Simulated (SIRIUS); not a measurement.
**A series of single points on AgCl**

System: AgCl (2 atoms in the cell).
Method: Kohn-Sham DFT of a periodic cell, PBE, dojo-sr-pbe-0.4.1-standard, no spin polarisation (SIRIUS 7.10.0).

The 7 runs differ only in the geometry, by an even scaling of the cell at fixed fractional positions. The structure derives from an entry of the Crystallography Open Database.

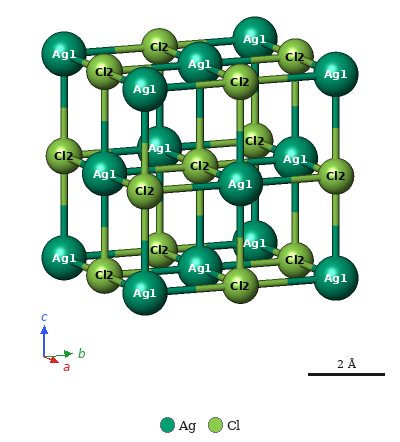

Figure 1. The structure of run 4 (ball-and-stick view of the cell 4 times as large as that of the calculation, set on its symmetry axes, seen at an oblique angle; atoms are numbered from 1 in the order of the input). An atom can appear more than once, as a periodic image.

## Input of run 4
```
{
  "control": {
    "processing_unit": "cpu",
    "verbosity": 2,
    "num_bands_to_print": 21,
    "print_forces": true,
    "print_stress": true
  },
  "parameters": {
    "electronic_structure_method": "pseudopotential",
    "xc_functionals": ["XC_GGA_X_PBE", "XC_GGA_C_PBE"],
    "gk_cutoff": 9.1,
    "pw_cutoff": 18.2,
    "ngridk": [8, 8, 8],
    "shiftk": [0, 0, 0],
    "smearing": "fermi_dirac",
    "smearing_width": 0.0018374661,
    "num_bands": 21,
    "num_mag_dims": 0,
    "num_dft_iter": 100,
    "energy_tol": 1e-08,
    "density_tol": 1e-06
  },
  "iterative_solver": {
    "type": "davidson",
    "min_tolerance": 1e-09,
    "tolerance_scale": [0.1, 0.25]
  },
  "mixer": {
    "type": "anderson",
    "beta": 0.7,
    "max_history": 8
  },
  "settings": {
    "tol_ne": 1e-10,
    "pseudo_grid_cutoff": 6.5
  },
  "unit_cell": {
    "lattice_vectors": [
      [0.0, 5.168400950851, 5.168400950851],
      [5.168400950851, 0.0, 5.168400950851],
      [5.168400950851, 5.168400950851, 0.0]
    ],
    "atom_coordinate_units": "lattice",
    "atom_types": ["Ag", "Cl"],
    "atom_files": {
      "Cl": "Cl.json",
      "Ag": "Ag.json"
    },
    "atoms": {
      "Ag": [
        [0.0, 0.0, 0.0]
      ],
      "Cl": [
        [0.5, 0.5, 0.5]
      ]
    }
  }
}
```

Command:
```bash
upf_to_json Cl.upf
upf_to_json Ag.upf
OMP_NUM_THREADS=1 sirius.scf --input=sirius.json --output=out.json --task=0
```

Run 5 has the same physical settings and fractional positions; its lattice vectors (Å) are:
```
   0.000000    2.753113    2.753113
   2.753113    0.000000    2.753113
   2.753113    2.753113    0.000000
```

## Results, with one run withheld

```tsv
run	volume per atom (Å³)	free energy per atom, from the lowest run given (meV)	pressure (GPa)	gap on the mesh (eV)
1	19.231	63.45	8.30	0.91
2	19.640	44.25	6.65	0.91
3	20.049	29.04	5.17	0.91
4	20.458	17.39	3.87	0.91
5	20.868	?	?	?
6	21.277	3.19	1.67	0.91
7	21.686	0.00	0.74	0.92
```

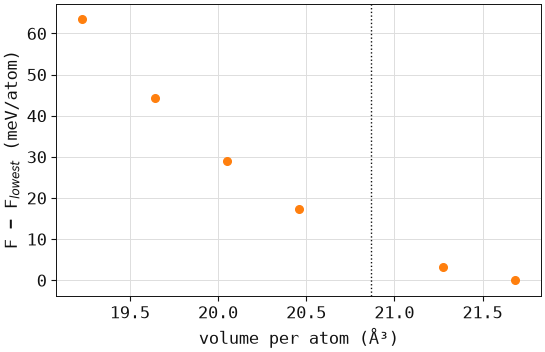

Figure 2. Free energy per atom of the runs given; the dotted line marks run 5.

What should run 5 give?

A cubic polynomial in V^(−2/3) (the Birch–Murnaghan form), fitted to the 6 runs given, misses them by under 0.01 meV per atom. With x = V^(−2/3) − 0.13412 Å⁻², it reads F = 19.902 + 6005 x + 4.4666e+05 x² + 2.103e+06 x³ (meV per atom). At run 5 it gives 8.87 meV per atom, and the run itself gives 8.88. The slope of the fit gives a pressure −dF/dV of 2.75 GPa there, and the run prints 2.71 GPa. The fit has no minimum inside this range.

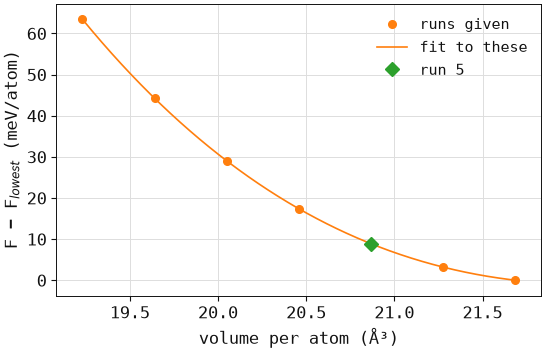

Figure 3. The fit and the withheld run.

## Some lines of the output (run 5)
```
[...]
[find] Total energy                   :    -171.44814365 (Ha),    -342.89628730 (Ry)
[find] Free energy (E-TS)             :    -171.44814373 (Ha),    -342.89628746 (Ry)
[find] band gap (eV)                  :       0.90858428
[find] Efermi                         :       0.33237737
[find] Total energy                   :    -171.44814366 (Ha),    -342.89628733 (Ry)
[find] Free energy (E-TS)             :    -171.44814374 (Ha),    -342.89628749 (Ry)
[find] band gap (eV)                  :       0.90855504
[find] Efermi                         :       0.33237771
[find] Total energy                   :    -171.44814367 (Ha),    -342.89628733 (Ry)
[find] Free energy (E-TS)             :    -171.44814375 (Ha),    -342.89628749 (Ry)
[find] band gap (eV)                  :       0.90859157
[find] Efermi                         :       0.33237704
[find] band gap (eV)                  :       0.90858099
[find] Efermi                         :       0.33237752
```

Cost: 7 timed runs behind this (PBE single point; inputs of 2 atoms) took 41 to 45 s of wall time each (median 43 s), on one thread of Arm Neoverse V2. The hosts were shared with other jobs.
